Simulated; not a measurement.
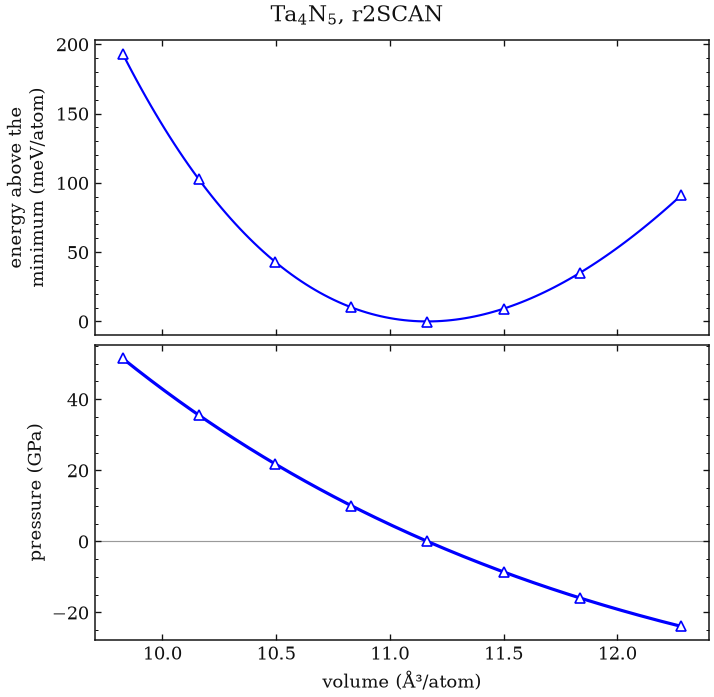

Caption: Energy above the minimum and pressure against volume for Ta₄N₅, space group I4/m (No. 87).

A third-order Birch–Murnaghan fit gives V0 = 11.17 Å³/atom, B0 = 309 GPa and B′ = 4.2. The energy above the minimum is 193.2 meV/atom at volume 9.825 Å³/atom and 91.0 meV/atom at 12.281 Å³/atom; the lowest computed point is at volume 11.165 Å³/atom (−0.1 meV/atom), in a single well. The pressure falls from 51.50 GPa at volume 9.825 Å³/atom to −23.92 GPa at 12.281 Å³/atom, and changes sign near 11.16 Å³/atom. The solid is metallic at every point.

How it was computed, with an electronic-structure code: third-order Birch-Murnaghan fit to density functional energies at scaled volumes of the given relaxed cell, shape and atoms relaxed at each volume (as far as symmetry leaves them free); energies count from the fitted minimum; plane waves with PAW datasets, Γ-centred k mesh. Level: r2SCAN, no spin polarisation.

- wave cutoff: 500 eV
- k mesh: 10×10×10
- occupations: Gaussian
- smearing width: 0.1 eV

Cell as given: a = 5.302 Å, b = 5.302 Å, c = 5.302 Å, α = 99.30°, β = 99.30°, γ = 132.58°; 9 atoms.

Keep in mind: no spin polarisation, a magnetic state may lie lower.

Wall-clock times with 9 atoms in the input, where recorded: r2SCAN fixed-volume relaxation (7 runs), 54 to 70 s each on 2 threads of AMD EPYC 9R45 (Zen 5); r2SCAN cell relaxation, 8.6 min on 2 threads of Intel Xeon at 2.5 GHz (Skylake/Cascade Lake). This isn't a like-for-like benchmark. The hosts were shared with other jobs. The program was a development build.
